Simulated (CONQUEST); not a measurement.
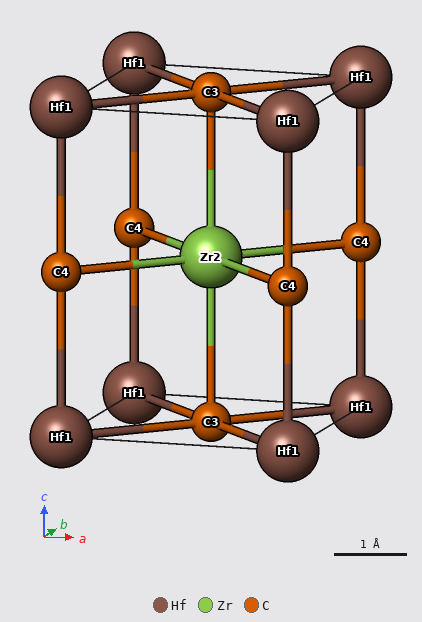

Figure 1. The structure (ball-and-stick view of the cell of the calculation, seen slightly off an axis; atoms are numbered from 1 in the order of the input).

## HfZrC2: density-of-states run

- system: HfZrC2 (4 atoms in the cell)
- method: Kohn-Sham DFT of a periodic cell, WC, PseudoDojo NC PBEsol, no spin polarisation (CONQUEST 1.3)

The structure derives from a Materials Project entry.

Input file
```
IO.Title HfZrC2
IO.Coordinates coords.dat
IO.FractionalAtomicCoords F
IO.Iprint 2
IO.Iprint_init 1
General.NumberOfSpecies 3
General.PseudopotentialType hamann
General.FunctionalType 104
General.DifferentFunctional T
AtomMove.TypeOfRun static
AtomMove.FullStress T
Grid.GridCutoff 120
DM.SolutionMethod diagon
Diag.MPMesh T
Diag.GammaCentred T
Diag.MPMeshX 5
Diag.MPMeshY 5
Diag.MPMeshZ 4
Diag.kT 0.00367493
minE.SCTolerance 1e-6
SC.MaxIters 100
IO.AtomChargeOutput T
IO.writeDOS T
IO.write_proj_DOS T
%block ChemicalSpeciesLabel
1 178.490 Hf
2 91.220 Zr
3 12.010 C
%endblock
```

Run on 1 thread of Intel Xeon (Sapphire Rapids), 16 GiB of memory available, shared host.

Launched with:
```bash
Conquest, then PostProcessCQ with the Process lines added to Conquest_input
```

What the program printed
```
Simulation cell dimensions:     6.2480 a0 x     6.2480 a0 x     8.8210 a0

      Atomic coordinates (a0)
         Atom         X         Y         Z  Species
            1    0.0000    0.0000    0.0000        1
            2    3.1240    3.1240    4.4105        2
            3    3.1240    3.1240    0.0000        3
            4    0.0000    0.0000    4.4105        3

         Monkhorst-Pack mesh:   5 x   5 x   4 gamma-centred
        This calculation includes non-local pseudopotentials,
         with a maximum core radius of      8.21534024

    Job title: HfZrC2
    Job to be run: static calculation

    Ground state search:
      Support functions represented with PAO basis
      1:1 PAO to SF mapping
      Non-spin-polarised electrons
      Solving for the K matrix using diagonalisation
      Using Fermi-Dirac smearing

    Integration grid size:     32 x   32 x   48

    Integration grid spacing:  0.195 a0 x 0.195 a0 x 0.184 a0

    Number of species:  3
    --------------------------------------------------------
    |   #  mass (au)  Charge (e)  SF Rad (a0)  NSF  Label  |
    --------------------------------------------------------
    |   1    178.490      12.000        8.396   16  Hf     |
    |   2     91.220      12.000        8.591   16  Zr     |
    |   3     12.010       4.000        6.443    8  C      |
    --------------------------------------------------------
          SCF tolerance:                 0.00000100
          SCF iterations:               100

    The functional used will be GGA WC

           radial cut-off to be used is taken to be max PAO cut-off radius for this species:    8.188383

           greatest ang. mom. for making density from PAOs:  2

           radial cut-off to be used is taken to be max PAO cut-off radius for this species:    8.215340

           greatest ang. mom. for making density from PAOs:  2

           radial cut-off to be used is taken to be max PAO cut-off radius for this species:    6.247137

           greatest ang. mom. for making density from PAOs:  1
    Minimum blocs/proc is      768. Maximum blocs/proc is      768
    set_atom_dens: In set_atomic_density, electrons :      32.000000000000
 matrix_size & matrix_size_padH =           48          48

    Screened ion int: energy:     -81.262298623103 Ha

    new_SC_potl: Starting.  Tolerance:  0.10000E-05

    PulayMixSC: Starting Pulay mixing, A_up =  0.500 A_dn =  0.500
    PulayMixSC: Spin non-polarised calculation.
          Harris-Foulkes Energy            :      -119.357261653361206 Ha
          GroundState Energy (E-(1/2)TS)   :      -119.357600110785029 Ha
          Free Energy (E-TS)               :      -119.357938568208851 Ha
          DFT Total Energy                 :      -118.911605566003203 Ha
          Total number of electrons        :        32.000000000000540
    PulayMixSC: Pulay iteration     1 residual:              0.83546E-02
          Harris-Foulkes Energy            :      -119.292115456542859 Ha
          GroundState Energy (E-(1/2)TS)   :      -119.292449158250378 Ha
          Free Energy (E-TS)               :      -119.292782859957910 Ha
          DFT Total Energy                 :      -119.066454878704690 Ha
          Total number of electrons        :        32.000016227237310
    PulayMixSC: Pulay iteration     2 residual:              0.64528E-02
          Harris-Foulkes Energy            :      -119.224623104048732 Ha
          GroundState Energy (E-(1/2)TS)   :      -119.225228251660724 Ha
          Free Energy (E-TS)               :      -119.225833399272702 Ha
          DFT Total Energy                 :      -119.223370025034413 Ha
          Total number of electrons        :        32.000019454531625
    PulayMixSC: Pulay iteration     3 residual:              0.95713E-03
          Harris-Foulkes Energy            :      -119.224253449770742 Ha
          GroundState Energy (E-(1/2)TS)   :      -119.224850213957126 Ha
          Free Energy (E-TS)               :      -119.225446978143495 Ha
          DFT Total Energy                 :      -119.223242432664151 Ha
          Total number of electrons        :        32.000026511987159
    PulayMixSC: Pulay iteration     4 residual:              0.39835E-03
          Harris-Foulkes Energy            :      -119.223974054462417 Ha
          GroundState Energy (E-(1/2)TS)   :      -119.224592123596722 Ha
          Free Energy (E-TS)               :      -119.225210192731026 Ha
          DFT Total Energy                 :      -119.223795095568960 Ha
          Total number of electrons        :        32.000029394992715
    PulayMixSC: Pulay iteration     5 residual:              0.17693E-03
          Harris-Foulkes Energy            :      -119.223941768432979 Ha
          GroundState Energy (E-(1/2)TS)   :      -119.224551915796908 Ha
          Free Energy (E-TS)               :      -119.225162063160838 Ha
          DFT Total Energy                 :      -119.223923226894868 Ha
          Total number of electrons        :        32.000029190019639
    PulayMixSC: Pulay iteration     6 residual:              0.73098E-04
          Harris-Foulkes Energy            :      -119.223928771917713 Ha
          GroundState Energy (E-(1/2)TS)   :      -119.224540511110106 Ha
          Free Energy (E-TS)               :      -119.225152250302514 Ha
          DFT Total Energy                 :      -119.223924621257822 Ha
          Total number of electrons        :        32.000028181784252
    PulayMixSC: Pulay iteration     7 residual:              0.22212E-04
          Harris-Foulkes Energy            :      -119.223930564660151 Ha
          GroundState Energy (E-(1/2)TS)   :      -119.224540989902692 Ha
          Free Energy (E-TS)               :      -119.225151415145220 Ha
          DFT Total Energy                 :      -119.223930501889711 Ha
          Total number of electrons        :        32.000028521811650
    PulayMixSC: Pulay iteration     8 residual:              0.35156E-05
          Harris-Foulkes Energy            :      -119.223929670846033 Ha
          GroundState Energy (E-(1/2)TS)   :      -119.224540314516247 Ha
          Free Energy (E-TS)               :      -119.225150958186447 Ha
          DFT Total Energy                 :      -119.223929651647921 Ha
          Total number of electrons        :        32.000029315959303
    PulayMixSC: Pulay iteration     9 residual:              0.16584E-05
          Harris-Foulkes Energy            :      -119.223929246032171 Ha
          GroundState Energy (E-(1/2)TS)   :      -119.224539809869725 Ha
          Free Energy (E-TS)               :      -119.225150373707280 Ha
          DFT Total Energy                 :      -119.223929245908707 Ha
          Total number of electrons        :        32.000029141101265
    PulayMixSC: Pulay iteration    10 residual:              0.18386E-06
    PulayMixSC: Reached SCF tolerance of  0.18386E-06 after     10 iterations
      | Number of electrons      =        32.000029
      |* band energy as 2Tr[K.H] =       -32.148247481229390 Ha
      |  screened ion-ion energy =       -81.262298623103405 Ha
      |  Ha correction           =         0.532673945190188 Ha
      |  XC correction           =        -6.346056637460159 Ha
      | GS Energy as E-(1/2)TS   =      -119.224539809869725 Ha
      | Free Energy as E-TS      =      -119.225150373707280 Ha
      |* Harris-Foulkes energy   =      -119.223929246032171 Ha
      |* DFT total energy        =      -119.223929245908707 Ha
      |  estimated accuracy      =        -0.000000000123464 Ha
    get_E_and_F: Change in energy during last step of electronic optimisation:  0.42481E-06

    BIBLIOGRAPHY: Please consider citing the following references in the conquest.bib file

    CONQUEST:         Bowler2002pt, Miyazaki2004, Nakata2020
    Basis:            Bowler2019
    DM:               Bowler:2006xr
    Pseudopotentials: Hamann2013, Bowler2019
    XC functional:    Wu2006

    Warnings written to file Conquest_warnings; please check
```

File coords.dat
```
    6.2479983111     0.0000000000     0.0000000000
    0.0000000000     6.2479983111     0.0000000000
    0.0000000000     0.0000000000     8.8210389711
4
  0.0000000000   0.0000000000   0.0000000000 1 T T T
  3.1239991556   3.1239991556   4.4105194856 2 T T T
  3.1239991556   3.1239991556   0.0000000000 3 T T T
  0.0000000000   0.0000000000   4.4105194856 3 T T T
```

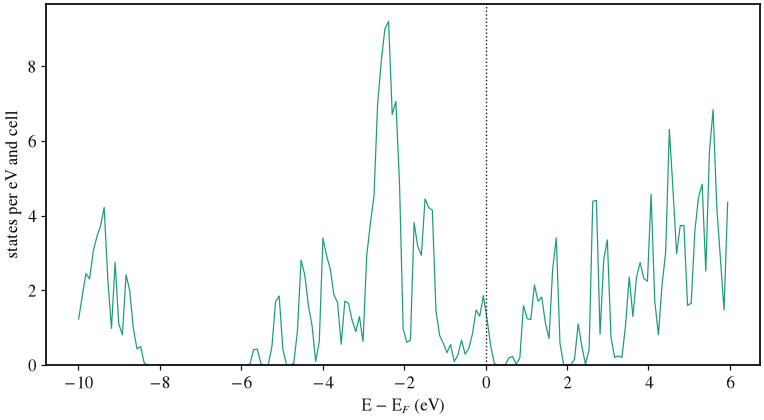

Figure 2. Density of states from the levels on the mesh of the run, whose fine structure reflects that mesh, with energies from the Fermi level of the run. At the top of the window the curve may fall because the computed bands end.

Summary

- outcome: converged
- space group (tolerance 0.01 Å): P4/mmm (123)
- electrons treated: 32
- free energy: −3244.2816 eV
- Fermi energy of the self-consistent step: −7.847 eV
- gap on the k-point mesh: none (metallic)
- wall time: 42 s
- peak memory: 0.49 GiB

Further notes kept with the run: read_and_write: Functional in input file differs to pseudopotential but proceeding: 104 -116133. Points of doubt noted for this run: potential of other functional; small atomic basis. Spin–orbit coupling is left out, which matters for Hf.
